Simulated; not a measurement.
System: TiAu, space group P-6m2 (No. 187).

The given structure:
```xyz
2
Lattice="2.9865 0.0000 0.0000 -1.4932 2.5864 0.0000 0.0000 0.0000 4.5540" Properties=species:S:1:pos:R:3 pbc="T T T"
Ti    0.0000    0.0000    0.0000
Au    0.0000    1.7242    2.2770
```

Input of one of the runs behind the figure:
```
crystal:
  lattice:
    - [2.9864759274, 0.0, 0.0]
    - [-1.4932379637, 2.5863640209, 0.0]
    - [0.0, 0.0, 4.554018]
  atoms:
    - { symbol: Ti, position: [0.0, 0.0, 0.0], spin: 1.0 }
    - { symbol: Au, position: [0.3333333333, 0.6666666667, 0.5] }
basis:
  ecutwfc: 420
kpoints:
  mp_grid: { grid: [18, 18, 10] }
hamiltonian:
  xc: pbe
scf:
  occupations: { method: gaussian, width: 0.1 }
  lower_state_search: "off"
output:
  forces: true
  stress: true
  eigenvalues: true
  populations: true
magnetization:
  spin_polarized: true
relax:
  adjacent_minimum: "off"
  f_tol: 0.01
  max_steps: 60
  cell: { stress_tol: 0.05 }
```

Launched with:
```bash
dft run input.yaml --threads 1 --pin off --max-ram 2560MiB --backend cpu --events-out ev --progress --plain --runs-dir out
```

Method: several magnetic starts of one crystal ranked with cell and atoms relaxed in each order, signs over the magnetic atoms (u up, d down), a propagation vector with a half doubling the cell with reversed moments; plane-wave DFT of a periodic cell. Level: PBE.

- cell charge: 0 e
- exact exchange fraction: 0
- dispersion correction: none
- potentials: PAW default
- wave cutoff: 420 eV
- k mesh: 18x18x10
- k shift: none
- occupation rule: Gaussian
- occupation width: 0.1 eV

The k mesh is that of the cell as given; doubled cells use half as many points along the doubled vectors; key: 1 = non-magnetic; 2 = ferromagnetic; 3 = antiferromagnetic doubled q=(0 0 1/2).

Describe the result: the energy above the lowest of each magnetic start.

Among these starts the lowest is no. 3; the next, no. 2, is 1.6 meV/atom higher. In rising order: no. 3 (0.0), no. 2 (1.6), no. 1 (13.6), in meV/atom. The largest site moment, in μB, is 0.000 for no. 1, 0.568 for no. 2 and 0.526 for no. 3. The final order is non-magnetic for no. 1, ferromagnetic for no. 2 and antiferromagnetic for no. 3.

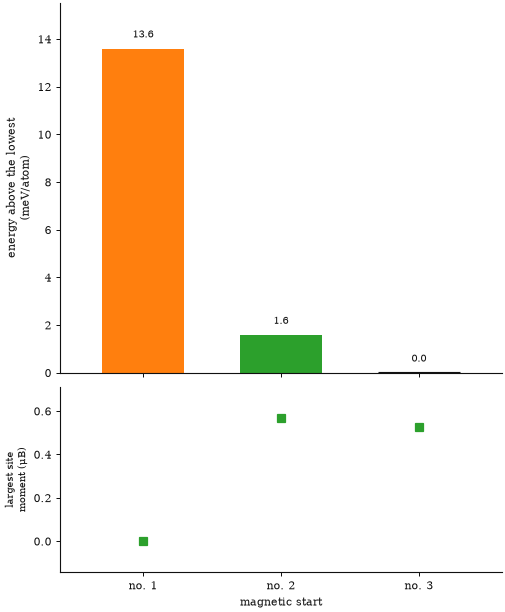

Time and hardware: 3 timed runs behind this (PBE cell relaxation; inputs of 2 to 4 atoms) needed 2.1 to 4.1 min of wall time each, on one thread of Arm Neoverse V1. The hosts were shared, so the times are rough. The program was a development build.
